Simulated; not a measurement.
# Ti$_{3}$Al: what the fields show

```
Ti Al
1.0
     3.06884   -3.06884    0.00000
     3.06884    3.06884    0.00000
     0.00000    0.00000    6.78376
Ti Al
6 2
Direct
  0.50000 0.00000 0.25000
  0.00000 0.50000 0.75000
  0.00000 0.50000 0.25000
  0.50000 0.00000 0.75000
  0.00000 0.00000 0.00000
  0.50000 0.50000 0.50000
  0.50000 0.50000 0.00000
  0.00000 0.00000 0.50000
```

Space group I4/mmm; a structure from a database of computed crystals, not necessarily the ambient phase; changed on purpose from its base cell (strain -0.050 along x and y, +0.050 along z, atoms carried along); computed pressure about 7 GPa in this cell; spin-polarised.

Computed with DFT r2SCAN, scalar-relativistic, plane waves, PAW.

The density is the valence pseudo-density of a PAW calculation; it isn't the true density close to the nuclei.

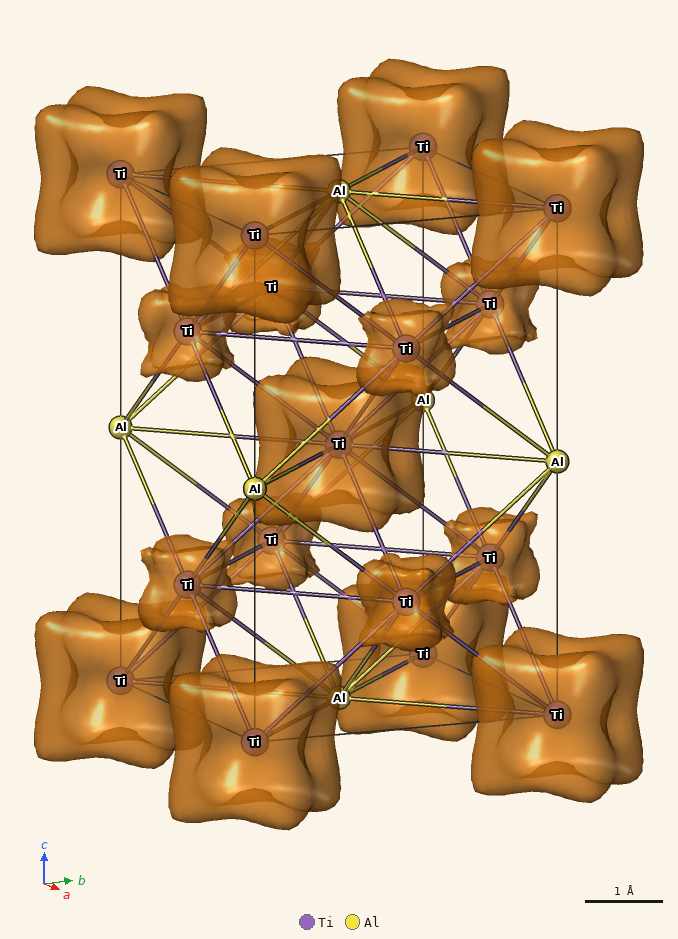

Figure 1. Isosurfaces of the spin density (up minus down) at +0.08 (orange) and −0.08 e/Å³ (purple), seen slightly off an axis. Sticks mark near contacts.

Q: Where is the spin, and how is it ordered?

A: The spin density sits on Ti: +1.3 μB (×2) in one cell of 8 atoms, with smaller moments on other sites: Ti (up to +0.31 μB): parallel moments (a ferromagnetic arrangement) in this solution. The cell of the calculation (4 atoms) carries 2.4 μB of net spin moment. Only one sign reaches the isovalue.

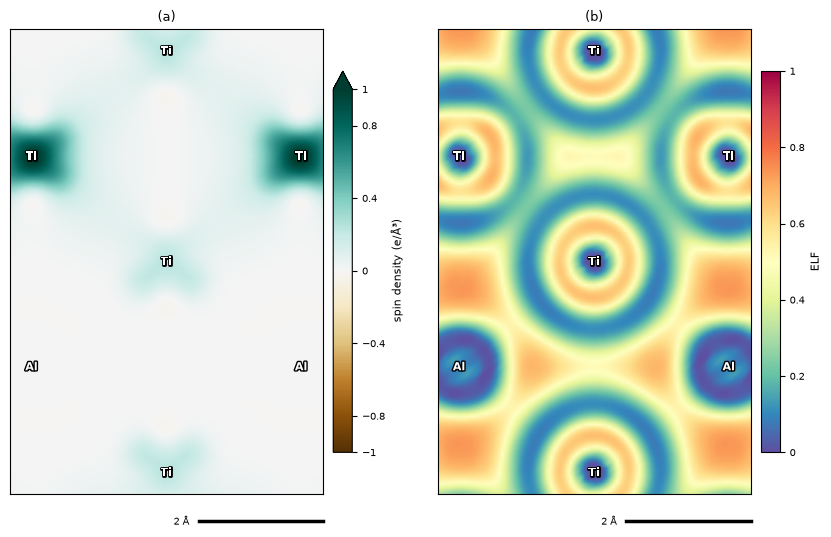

Figure 2. (a) magnetisation density (up minus down); (b) electron localisation function on the (100) plane of the conventional cell.

Q: What does the map show?

A:
- The plane passes through Ti and Al nuclei.
- Ti–Ti (2.75 Å): the ELF is about 0.25 at the midpoint; no shared electron pair shows on this line.
- Ti–Al (2.75 Å): the ELF is about 0.30 at the midpoint.
- The features right at Ti lie inside the PAW spheres, where the map follows smoothed inner orbitals and isn't to be read closely.

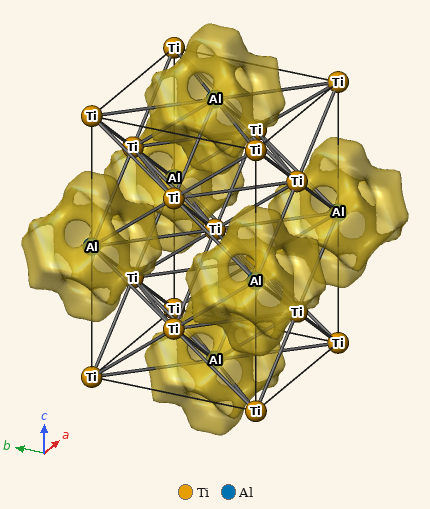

Figure 3. Isosurface of the electron localisation function at 0.6 (yellow), seen at an oblique angle. Core shells and regions of very low density are left out. Sticks mark near contacts.

Q: Where are the electrons localised?

A: The surface consists of two regions wrapped around Al (the valence shell of each), counted in one cell of 8 atoms. Regions shared between cells count once.

Q: Does the calculation give a band gap?

A: It has no gap at the Fermi level at this level of theory.

The r2SCAN single point behind this (4 atoms in its input) took 85 s (wall time) on 2 threads of Intel Xeon Platinum 8259CL (Skylake/Cascade Lake), with a peak memory of 1.2 GiB. Command: `dft run input.yaml --threads 2 --pin off --max-ram 5120MiB --backend cpu --events-out ev --progress --plain --runs-dir out`. The host was shared, and the program was a development build.
